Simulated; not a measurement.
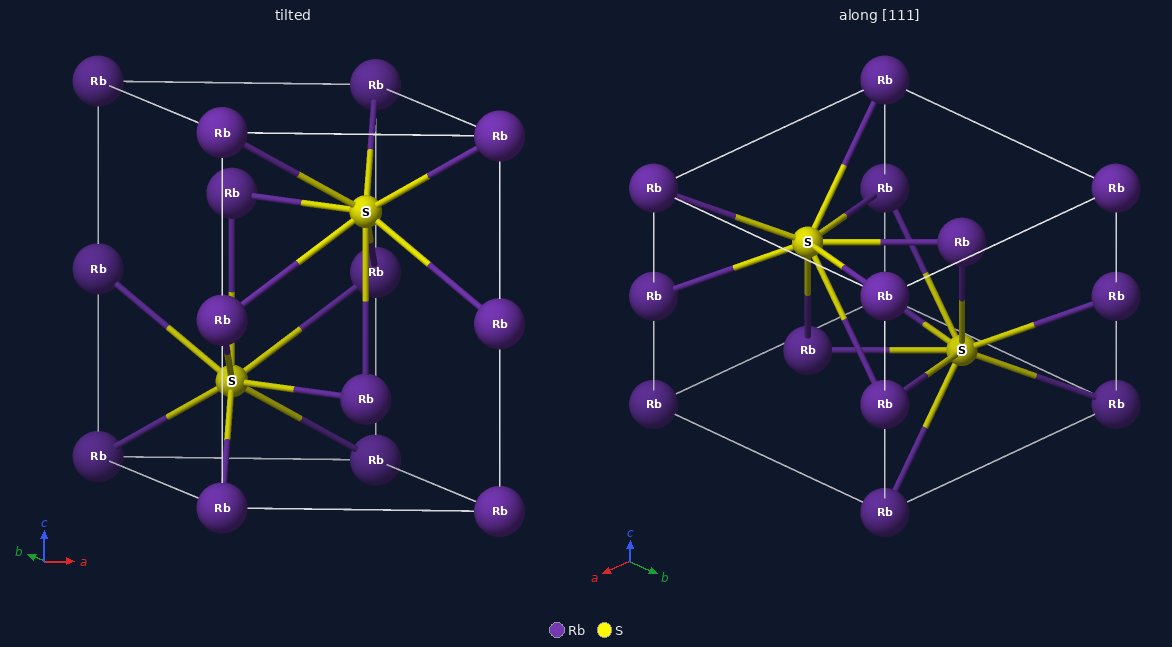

Drawn in the ball-and-stick manner and seen slightly off an axis and along [111]. Lines trace the edges of the conventional unit cell.

Characterise what is shown.

- Composition: Rb2S.
- The lattice is primitive hexagonal and the space group P6_3/mmc (No. 194).
- Type of structure: Ni₂In type.
- Atoms per cell: 6 (4 Rb, 2 S).
- S bonds to eleven Rb.
- The bonds build a three-dimensional framework.

It goes back to a structure listed in the Materials Project. What is shown is the relaxed result from the program, DFT PBE, scalar-relativistic, plane waves, PAW.

A run of the PBE cell relaxation behind this (6 atoms in its input) took 3.1 s on 4 threads of AMD EPYC 9R45 (Zen 5). The host was shared, so the time is rough. The program was a development build.
